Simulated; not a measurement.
HBr: single-point calculation

HBr (P1, 12 atoms in the cell), computed with DFT, PBEsol, plane waves, PAW, spin-polarised.

The structure derives from an entry of the Crystallography Open Database. Some settings of this run were made unusual or wrong on purpose.

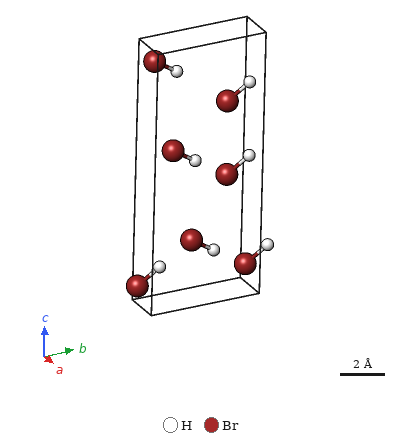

Figure 1. The structure as given in the input (ball-and-stick view of the cell of the calculation, seen slightly off an axis). Near neighbours in the crystal (not all of them lie inside the picture): H has 1 Br at 1.50 Å; Br has 1 H at 1.50 Å.

## Outcome

- outcome: converged
- space group (tolerance 0.01 Å): P1 (1)
- electrons treated: 48
- free energy: −16515.1185 eV
- Fermi energy: 2.011 eV
- gap on the k-point mesh: 4.38 eV
- net moment of the cell: 0.00 μB
- integrated absolute moment: 0.00 μB
- pressure: 1.22 GPa
- largest force (length of the vector): 1.544 eV/Å
- hardware: 2 threads of AMD EPYC (Zen 5), 64 GiB of memory available, shared host
- wall time: 9.9 s (CPU time 19 s)
- peak memory: 0.76 GiB

## Remarks

A setting was made wrong on purpose: a spin that needn't suit the system (`magnetization`). It hardly changed the energy here: the run converged to that of the sound run within 1 meV per atom. The program warns: starting moments were lost or changed.

## The input
```yaml
crystal:
  lattice:
    - [-3.298019518, -2.6544405806, 0.0]
    - [0.0, 0.0, -5.1960695524]
    - [6.5960390359, -10.6177623223, -2.078427821]
  atoms:
    - { symbol: H, position: [0.640237103, 0.1311607409, 0.1534685515] }
    - { symbol: H, position: [0.3069037696, -0.0021725924, 0.4868018848] }
    - { symbol: H, position: [0.9735704363, -0.1355059258, 0.8201352182] }
    - { symbol: H, position: [0.0264295637, 0.3539222488, 0.8465647818] }
    - { symbol: H, position: [0.6930962304, 0.6205889154, 0.1798981152] }
    - { symbol: H, position: [0.359762897, 0.4872555821, 0.5132314485] }
    - { symbol: Br, position: [0.5086888958, 0.9513740593, 0.0876944479] }
    - { symbol: Br, position: [0.1753555625, 0.818040726, 0.4210277812] }
    - { symbol: Br, position: [0.8420222291, 0.6847073927, 0.7543611146] }
    - { symbol: Br, position: [0.1579777709, 0.1215162843, 0.9123388854] }
    - { symbol: Br, position: [0.8246444375, 0.388182951, 0.2456722188] }
    - { symbol: Br, position: [0.4913111042, 0.2548496177, 0.5790055521] }
basis:
  ecutwfc: 420
kpoints:
  mp_grid: { grid: [5, 5, 2] }
hamiltonian:
  xc: pbesol
scf:
  occupations: { method: gaussian, width: 0.05 }
  max_iter: 50
output:
  forces: true
  eigenvalues: true
  stress: true
magnetization:
  spin_polarized: true
  initial_magnetization: 7
```

Command:
```bash
dft run input.yaml --threads 2 --pin off --max-ram 5120MiB --backend cpu --events-out ev --progress --plain --runs-dir out
```

## The program's output
```
Engine: dft, x86_64-unknown-linux-gnu
Pseudopotentials: kind: paw
Pseudopotential: H, paw, valence charge 1, recommended cutoff 420 eV (normal), H.paw
Pseudopotential: Br, paw, valence charge 7, recommended cutoff 420 eV (normal), Br.paw
Functional definition: PBEsol
  exchange = pbesol_x
  correlation = pbesol_c
Crystal: 12 atoms, lattice volume = 272.931 Å³
Basis set: ecut = 420 eV, 5327 PW (Γ), exchange–correlation on 60×72×180 points (8 copies of the dense FFT grid, shifted against one another)
Bands: 40, of which v1, the nominal top of the filled ones, is band 24 counted from 1 (23 counted from 0)
Symmetry: 1 space group operations
Space group: P1 (ITA 1), of the structure as read, at distance tolerance 6.5e-5 Å
Magnetic group: BNS 1.1 (UNI 1), of the structure as read, at distance tolerance 6.5e-5 Å
k-points: 26 of 50 (time reversal used)
Non-local potential: H, projectors of the file, l = 0: 2, l = 1: 1
Non-local potential: Br, projectors of the file, l = 0: 2, l = 1: 2, l = 2: 2
PAW form: soft (Blöchl's): semilocal exchange-correlation on the pseudo side does not see the compensation charge
PAW frozen core: Br, regenerated for the run's functional, and the local potential with it (the file was generated under x = pbe(κ = 0.804, μ = 0.2195149727645171), c = pbe(β = 0.06672455060314922))
PAW one-centre angular grid: H, 110 points (default); XC on 64 Gauss nodes
PAW one-centre angular grid: Br, 110 points (default); XC on 64 Gauss nodes
Initial density: superposition of atomic densities (chi_scale 0.1, normalization cell, long waves kept (reshape's long-wave potential 0.03 eV rms))
Starting moments: Σ|m| = 7 μB on 12 of 12 sites
Initial wavefunctions: pseudopotential atomic-orbital guess
Functional: x = pbesol(κ = 0.804, μ = 0.12345679012345678), c = pbesol(β = 0.046)
SCF iter   1: F=—  HF=-16496.009306 eV  |F-HF|=—  |Δ(HF+E_count)|=         —  Δρ=2.70e-2 (↑1.23e-2 ↓2.70e-2)  dr2=5.16e0  dr2_m=3.28e-1  M=7.000 μB ∫|m|=7.014 μB  β_m=1.00  ethr=3.10e-3  ⟨swp⟩=8.8  Hψ=12256  notcnv=0  defer=22
preconditioner: auto → Kerker (q_TF=auto, 2.042 Å⁻¹)  [metal: Δε(μ)=0.004 eV  Ē_g=8.817 eV  σ=0.050 eV  W_gap=0.04  n_scr=44 (ndim 8)  ℏωp=13.5 eV  f_vac=0.037  D(μ)=16.69/eV (n_scr^D=174)]
spin=Collinear: Kerker preconditioning applied to the charge; magnetization (m = ρ↑ − ρ↓) channel mixes plain (no charge-response kernel on spin).
SCF iter   2: F=—  HF=-16514.066081 eV  |F-HF|=—  |Δ(HF+E_count)|=         —  Δρ=2.72e-2 (↑2.15e-2 ↓2.72e-2)  dr2=1.36e0  dr2_m=1.16e0  M=0.000 μB ∫|m|=0.452 μB  β_m=0.30  ethr=3.10e-3  ⟨swp⟩=2.2  Hψ=3398  notcnv=0  defer=412
Mixer restart at iter 2: flushing history
preconditioner: auto → Resta (q_TF=auto, 2.042 Å⁻¹)  ε∞=2.5  [insulator: Δε(μ)=3.870 eV  Ē_g=12.828 eV  σ=0.050 eV  W_gap=1.00  n_scr=44 (ndim 8)  ℏωp=15.6 eV  f_vac=0.033  D(μ)=0.00/eV (n_scr^D=0)  ε∞_Penn≈2.5]
spin=Collinear: Resta preconditioning applied to the charge; magnetization (m = ρ↑ − ρ↓) channel mixes plain (no charge-response kernel on spin).
SCF iter   3: F=—  HF=-16514.544575 eV  |F-HF|=—  |Δ(HF+E_count)|=   4.78e-1  Δρ=1.91e-2 (↑1.54e-2 ↓1.91e-2)  dr2=6.39e-1  dr2_m=5.83e-1  M=0.000 μB ∫|m|=0.354 μB  β_m=0.30  ethr=2.84e-3  ⟨swp⟩=1.0  Hψ=1668  notcnv=0  defer=412
SCF iter   4: F=—  HF=-16514.745302 eV  |F-HF|=—  |Δ(HF+E_count)|=   2.01e-1  Δρ=1.12e-2 (↑1.12e-2 ↓1.04e-2)  dr2=2.70e-2  dr2_m=2.85e-1  M=0.000 μB ∫|m|=0.278 μB  β_m=0.30  ethr=1.33e-3  ⟨swp⟩=2.0  Hψ=3128  notcnv=0  defer=453
SCF iter   5: F=—  HF=-16514.925461 eV  |F-HF|=—  |Δ(HF+E_count)|=   1.80e-1  Δρ=7.64e-3 (↑7.64e-3 ↓7.62e-3)  dr2=6.18e-3  dr2_m=1.44e-1  M=0.000 μB ∫|m|=0.214 μB  β_m=0.30  ethr=5.63e-5  ⟨swp⟩=2.1  Hψ=3626  notcnv=0  defer=507
SCF iter   6: F=—  HF=-16515.019663 eV  |F-HF|=—  |Δ(HF+E_count)|=   9.42e-2  Δρ=5.44e-3 (↑5.44e-3 ↓5.40e-3)  dr2=1.01e-3  dr2_m=7.33e-2  M=0.000 μB ∫|m|=0.164 μB  β_m=0.30  ethr=1.29e-5  ⟨swp⟩=2.1  Hψ=2898  notcnv=0  defer=507
SCF iter   7: F=—  HF=-16515.067617 eV  |F-HF|=—  |Δ(HF+E_count)|=   4.80e-2  Δρ=3.89e-3 (↑3.86e-3 ↓3.89e-3)  dr2=1.74e-4  dr2_m=3.76e-2  M=0.000 μB ∫|m|=0.127 μB  β_m=0.30  ethr=2.10e-6  ⟨swp⟩=2.0  Hψ=2917  notcnv=0  defer=507
SCF iter   8: F=—  HF=-16515.091911 eV  |F-HF|=—  |Δ(HF+E_count)|=   2.43e-2  Δρ=2.80e-3 (↑2.77e-3 ↓2.80e-3)  dr2=3.44e-5  dr2_m=1.94e-2  M=0.000 μB ∫|m|=0.098 μB  β_m=0.30  ethr=3.62e-7  ⟨swp⟩=3.0  Hψ=3139  notcnv=0  defer=507
Mixer restart at iter 8: flushing history
spin-set hold released at iteration 8 (site moments contracting): the magnetisation degrees of freedom join the quasi-Newton model from the next iteration; the mixer history was flushed
SCF iter   9: F=—  HF=-16515.104413 eV  |F-HF|=—  |Δ(HF+E_count)|=   1.25e-2  Δρ=2.02e-3 (↑1.99e-3 ↓2.02e-3)  dr2=1.98e-5  dr2_m=1.01e-2  M=0.000 μB ∫|m|=0.076 μB  β_m=0.65  ethr=7.16e-8  ⟨swp⟩=3.2  Hψ=4181  notcnv=0  defer=507
SCF iter  10: F=—  HF=-16515.118405 eV  |F-HF|=—  |Δ(HF+E_count)|=   1.40e-2  Δρ=1.62e-4 (↑1.62e-4 ↓1.55e-4)  dr2=1.45e-6  dr2_m=6.30e-5  M=0.000 μB ∫|m|=0.011 μB  β_m=0.82  ethr=4.12e-8  ⟨swp⟩=4.0  Hψ=5055  notcnv=0  defer=507
SCF iter  11: F=—  HF=-16515.118507 eV  |F-HF|=—  |Δ(HF+E_count)|=   1.03e-4  Δρ=4.14e-5 (↑3.46e-5 ↓4.14e-5)  dr2=9.88e-7  dr2_m=3.53e-6  M=0.000 μB ∫|m|=0.003 μB  β_m=0.91  ethr=3.02e-9  ⟨swp⟩=3.7  Hψ=4166  notcnv=0  defer=507
SCF iter  12: F=—  HF=-16515.118514 eV  |F-HF|=—  |Δ(HF+E_count)|=   6.33e-6  Δρ=7.02e-6 (↑7.02e-6 ↓5.79e-6)  dr2=8.57e-7  dr2_m=2.28e-8  M=0.000 μB ∫|m|=0.000 μB  β_m=0.77  ethr=2.06e-9  ⟨swp⟩=3.0  Hψ=3130  notcnv=0  defer=508
SCF iter  13: F=—  HF=-16515.118513 eV  |F-HF|=—  |Δ(HF+E_count)|=   1.84e-7  Δρ=1.95e-6 (↑1.95e-6 ↓1.81e-6)  dr2=8.73e-9  dr2_m=8.11e-9  M=0.000 μB ∫|m|=0.000 μB  β_m=0.88  ethr=2.08e-10  ⟨swp⟩=12.8  Hψ=13307  notcnv=0
SCF iter  14: F=—  HF=-16515.118513 eV  |F-HF|=—  |Δ(HF+E_count)|=   3.23e-8  Δρ=5.04e-7 (↑3.42e-7 ↓5.04e-7)  dr2=2.40e-9  dr2_m=1.96e-10  M=0.000 μB ∫|m|=0.000 μB  β_m=0.83  ethr=1.82e-11  ⟨swp⟩=4.2  Hψ=5315  notcnv=0
SCF iter  15: F=-16515.118513 eV  HF=-16515.118513 eV  |F-HF|=2.69e-10  |Δ(HF+E_count)|=   1.44e-9  Δρ=7.43e-8 (↑6.86e-8 ↓7.43e-8)  dr2=8.68e-11  dr2_m=6.79e-12  M=0.000 μB ∫|m|=0.000 μB  ethr=5.00e-12  ⟨swp⟩=3.6  Hψ=4825  notcnv=0
SCF 1 converged in 15 iterations: F = -16515.118513 eV  dr2 = 8.68e-11
  greatest PAW one-centre occupation: 0.918 electrons in one spin orbital (limit 2), on the Br atom at site 9 (counted from 0), in its partial waves of l = 0
```

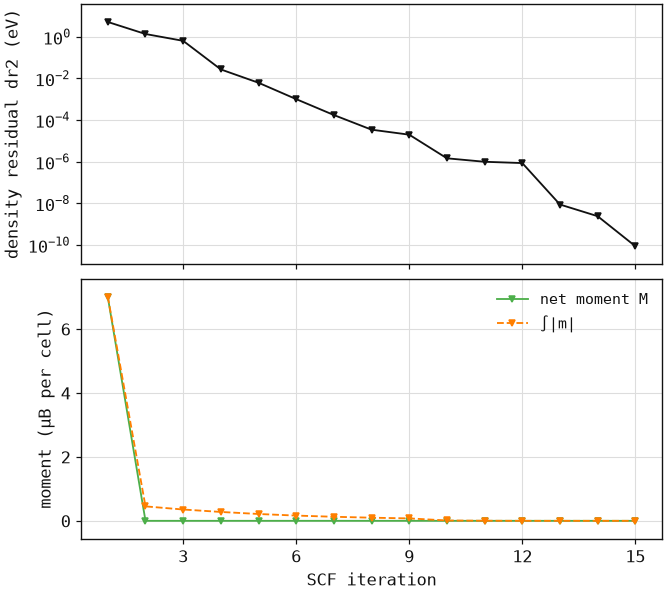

Figure 2. Convergence of the self-consistent field: density residual dr2 and magnetic moment against the SCF iteration. The residual falls at every step. The net moment goes from 7.0 to 0.0 μB per cell, and ∫|m| falls to zero.

```
WARN: the starting moments were not kept: the SCF closed with an absolute magnetisation of 3.9e-6 μB, where they sum to 7 μB in size (12 sites). That is at most 0.1 of that sum. Measured as dr2_m measures the in/out step, that magnetisation stands 5.0e-13 eV from none, at or under the dr2_threshold of 1.0e-7 eV: it is no larger than a step whose dr2_m would equal this threshold. The system may hold no moment; this SCF shows only that its start led to no more than that. To try another start: raise the starting moments (crystal.atoms[].spin, magnetization.per_species, magnetization.initial_magnetization, or on a non-collinear deck that types none of these the spinor_matrix: blocks that start its atoms; where the total moment is fixed, keep their sum and leave initial_magnetization as it is; typed ones take the place of any that the run laid by itself, positive ones on a crystal's lanthanoids without a Hubbard term where scf.initial_density.shell_occupations: [] is typed) or, if the notice of its spin-set hold's release reads "site moments contracting" or "site moments show no strong build", lengthen the hold (scf.mixing.spin_hold: { on: { confirm: 4 } }). Each may lead to a state that holds a moment. A second SCF, from the converged charge density, with the starting moments and any scf.initial_density.shell_occupations laid on it anew, would have followed, and was not run: the deck does not ask for one (magnetization.retry_lost_moments is false, the default). To let it run, set magnetization.retry_lost_moments: true and run the deck again, where that key's refused combinations let it; where memory then withholds it, that run's warning says so.
SCF converged after 15 iterations
Magnetization: 0.0000 μB (24.0000 up, 24.0000 down)
Absolute magnetization: 0.0000 μB (∫|ρ↑−ρ↓|, with the PAW one-centre terms)
Spin contamination: 0.0000 ħ² per cell (⟨S²⟩ above its minimum at these occupations)
Per-site moments (μB) at R_I (Å): [(-9.43237391129348e-8, 0.6179506891111436), (-1.1031043527895144e-7, 0.617950689034576), (-1.1248574936573905e-7, 0.6179506889579242), (-9.070910018844372e-8, 0.617950689140236), (-1.1526122513679845e-7, 0.6179506889104488), (-1.1202194146346981e-7, 0.6179506889870165), (4.104723747966951e-8, 0.6179506891111436), (6.664363456095397e-8, 0.617950689034576), (5.8550098745459896e-8, 0.6179506889579242), (3.990220873063805e-8, 0.617950689140236), (6.694718262759306e-8, 0.6179506889104488), (6.507437331022068e-8, 0.6179506889870165)]
Free energy (F): -16515.118513 eV
Harris-Foulkes:  -16515.118513 eV  (|F-HF|=2.69e-10)
Internal energy: -16515.118513 eV  (E = F + TS)
E sigma→0 (E₀):  -16515.118513 eV
Fermi energy:    2.010904 eV
--- Per-component energies (eV) ---
  E_band       = -259.509507
  E_kinetic    = 871.664554
  E_local      = -1733.135071  (includes V_loc(G=0)·N_el)
  E_nonlocal   = 433.959273
  E_hartree    = 463.147368
  E_xc         = -1616.674670
  E_vxc        = -684.587780  (∫ρ·V_xc dr)
  E_paw        = -13220.347963  (= ΣΔE_a)
  E_vpaw       = -73.699303  (= ΣTr[D̂ρ^β])
  E_aug_tail   = -0.005817  (compensation charges beyond the density's cutoff)
  E_ewald      = -1714.279808
  E_core_change = 0.553622  (= ΣΔE_core)
  E_smearing   = -0.000000  (= −TS)
  E_closure    = 0.000000  (closes the sum)
  Σ components = -16515.118513   (vs F -16515.118513, Δ=0.00e0)
--- Forces (eV/Å), atoms counted from 1 ---
  atom   1  H     -0.01007724    -0.12674395    -0.00720482
  atom   2  H      0.00072965    -0.00791742    -0.00665903
  atom   3  H     -0.01626433     0.00789623    -0.06113467
  atom   4  H     -0.01788913     0.22589033     0.13924427
  atom   5  H      0.02094447     0.05835611    -0.12227790
  atom   6  H      0.00048507    -0.00246838     0.00429326
  atom   7  Br     0.46387703    -1.39781545     0.46301966
  atom   8  Br    -0.00063015     0.00684178     0.00104261
  atom   9  Br     0.02037343     0.03643083    -0.01268876
  atom  10  Br    -0.44299412     1.22519935    -0.51065105
  atom  11  Br    -0.01766971    -0.02800927     0.11210267
  atom  12  Br    -0.00088506     0.00234059     0.00091570
  max |Σ_I F_I| component: 1.93e-6 eV/Å
--- Stress (GPa, compression-positive) ---
        0.878396      -0.041728       0.177704
       -0.041728       2.685206      -0.630137
        0.177704      -0.630137       0.106655
  P = ⅓ Tr σ = 1.2234 GPa (12.234 kbar)
--- Band table (eV; the first three rows and the last of 52) ---
  k-point 0 ↑: bands = ["-14.8769", "-14.5643", "-14.4646", "-14.0106", "-13.8137", "-13.6046", "-5.5517", "-5.2782", "-5.1317", "-4.8082", "-4.3504", "-3.9912", "-2.0962", "-1.7234", "-1.5633", "-1.4709", "-1.1668", "-1.0703", "-1.0002", "-0.9656", "-0.9141", "-0.7903", "-0.5344", "-0.3408", "4.1993", "5.1041", "5.3005", "5.8475", "5.9623", "6.2468", "6.6400", "6.7610", "7.2892", "7.8424", "8.0877", "8.1517", "8.3502", "8.3835", "8.6405", "9.6002"]
  k-point 1 ↑: bands = ["-14.8687", "-14.6175", "-14.3999", "-14.0461", "-13.7953", "-13.6072", "-5.5589", "-5.2329", "-5.1701", "-4.8109", "-4.3520", "-3.9783", "-2.2534", "-1.5617", "-1.4717", "-1.3828", "-1.2439", "-1.1080", "-1.0356", "-0.9772", "-0.9024", "-0.6991", "-0.6511", "-0.3817", "4.6239", "4.8079", "5.1202", "5.7505", "5.7712", "6.3059", "6.7831", "7.2936", "7.3729", "7.7038", "7.7763", "8.1349", "8.2818", "8.3743", "8.6122", "9.8554"]
  k-point 2 ↑: bands = ["-14.8217", "-14.5060", "-14.3965", "-14.0713", "-13.8865", "-13.6808", "-5.5693", "-5.2008", "-5.1062", "-4.8595", "-4.4527", "-4.1000", "-2.1163", "-1.6744", "-1.4853", "-1.4211", "-1.1809", "-1.1325", "-0.9575", "-0.9211", "-0.8789", "-0.7724", "-0.5522", "-0.3274", "4.6563", "4.9160", "5.2470", "5.6584", "6.1358", "6.6226", "7.0119", "7.0936", "7.3832", "7.6852", "7.9036", "7.9910", "8.1368", "8.3124", "8.8643", "9.5271"]
  k-point 25 ↓: bands = ["-14.5880", "-14.3991", "-14.3568", "-14.0400", "-13.8765", "-13.7919", "-5.5909", "-5.1584", "-5.0887", "-4.9035", "-4.6177", "-4.2497", "-2.5840", "-2.1346", "-2.0361", "-1.6686", "-1.5488", "-1.3924", "-1.2839", "-1.1279", "-1.0206", "-0.9371", "-0.4281", "-0.2312", "4.6522", "5.0558", "5.2270", "5.8101", "6.1034", "6.5133", "6.9936", "7.4257", "7.7514", "7.9491", "8.1132", "8.3812", "8.6789", "9.0583", "9.5023", "9.7409"]
```
